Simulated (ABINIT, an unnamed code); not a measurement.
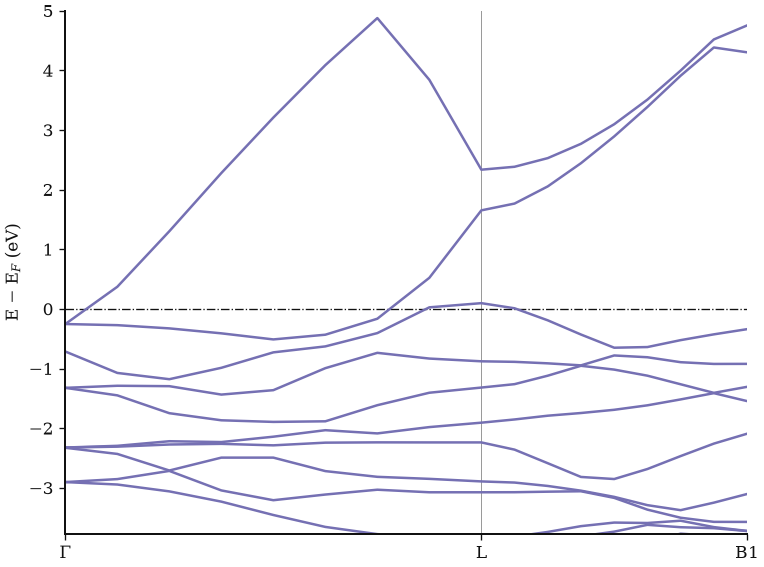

Band structure. Energies are counted from the Fermi level.

Question: Which of these calculations gave it?
A. CuO, space group Cccm, 4 atoms in the primitive cell (a = 2.93 Å, b = 2.93 Å, c = 5.16 Å, α = 90.00°, β = 90.00°, γ = 94.49°); PBEsol+U
B. NiCu, space group R-3m, 2 atoms in the primitive cell (a = 2.478 Å, c = 12.215 Å (hexagonal axes)); PBEsol
C. rocksalt MgS, space group Fm-3m, 2 atoms in the primitive cell (cubic a = 5.203 Å); r2SCAN

Answer: B. A metal: bands cross the Fermi level along this path.

Method: PBEsol, all-electron LAPW, collinear spin, ferromagnetic start that ends with little or no moment, no spin-orbit coupling, 9×9×9 k mesh, Fermi-Dirac smearing of 0.05 eV (unnamed code).

The k mesh is thin for a metal, so its Fermi level is uncertain. The cell comes from a database of computed structures, and whether it is the stable form of this composition wasn't checked. Bands are joined in order of energy, so crossings between the computed points show as kinks or gaps. In reduced coordinates of the cell that was run, L is (0.5, 0, 0) and B1 is (0.5, 0.187, −0.187).

Cost: 3 timed runs behind this (inputs of 2 to 4 atoms) took 21 s to 1.7 min of wall time each, on 1 to 2 threads of Arm Neoverse V2 or Intel Xeon 6975P-C (Granite Rapids). The hosts were shared, and the unnamed code was a development build.
